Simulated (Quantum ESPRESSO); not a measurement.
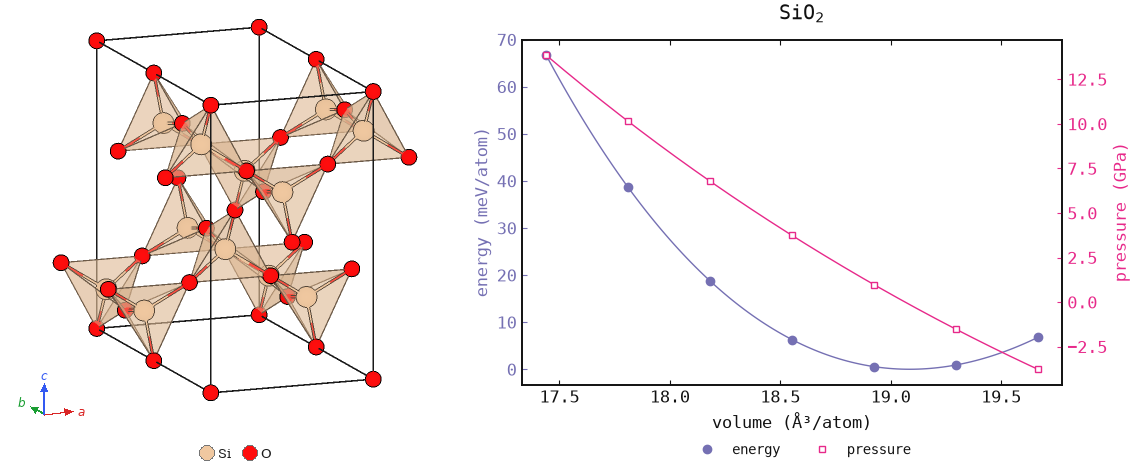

The figure shows the energy and pressure against volume for SiO₂, space group Imma (No. 74). The conventional cell is drawn beside the plot.

Structure:
```yaml
crystal:
  lattice:
    - [-2.62334, 4.77675, 4.44167]
    - [2.62334, -4.77675, 4.44167]
    - [2.62334, 4.77675, -4.44167]
  atoms:
    - { symbol: Si, position: [0.26034, 0.84494, 0.41540] }
    - { symbol: Si, position: [0.07045, 0.15506, 0.91540] }
    - { symbol: Si, position: [0.73966, 0.15506, 0.58460] }
    - { symbol: Si, position: [0.92955, 0.84494, 0.08460] }
    - { symbol: O, position: [0.50000, 0.00000, 0.50000] }
    - { symbol: O, position: [0.00000, 0.00000, 0.00000] }
    - { symbol: O, position: [0.79318, 0.00000, 0.29318] }
    - { symbol: O, position: [0.20682, 0.50000, 0.20682] }
    - { symbol: O, position: [0.20682, 0.00000, 0.70682] }
    - { symbol: O, position: [0.79318, 0.50000, 0.79318] }
    - { symbol: O, position: [0.86931, 0.11931, 0.75000] }
    - { symbol: O, position: [0.13069, 0.88069, 0.25000] }
```

How it was computed, with Quantum ESPRESSO 7.5: plane-wave DFT, no spin polarisation; energies at scaled volumes of the given cell, shape and fractions fixed, counted from the fit's minimum, third-order Birch-Murnaghan fit. Level: PBE.

k mesh 6×6×6; occupations Fermi–Dirac; smearing width 0.05 eV; potentials SSSP 1.3 efficiency PBE; wave cutoff 748.3 eV; density cutoff 5987 eV.

> How stiff is the solid, and where is its volume at rest?

A third-order Birch–Murnaghan fit gives V0 = 19.09 Å³/atom, B0 = 129 GPa and B′ = 4.0.

> What does the pressure do across the range?

It falls from 13.85 GPa at volume 17.44 Å³/atom to −3.77 GPa at 19.67 Å³/atom, and changes sign near 19.07 Å³/atom.

Keep in mind: the atomic fractions, and in a volume scan the shape, are frozen while scaling, which makes layered, chain and framework solids too stiff.

Cost: the PBE equation of state behind this (12 atoms in its input) took 36 min of wall time on 2 MPI ranks of Arm Neoverse V1. The command was `OMP_NUM_THREADS=1 mpirun -n 2 pw.x -nk 2 -in pw.in > pw.out`. The host was shared with other jobs.
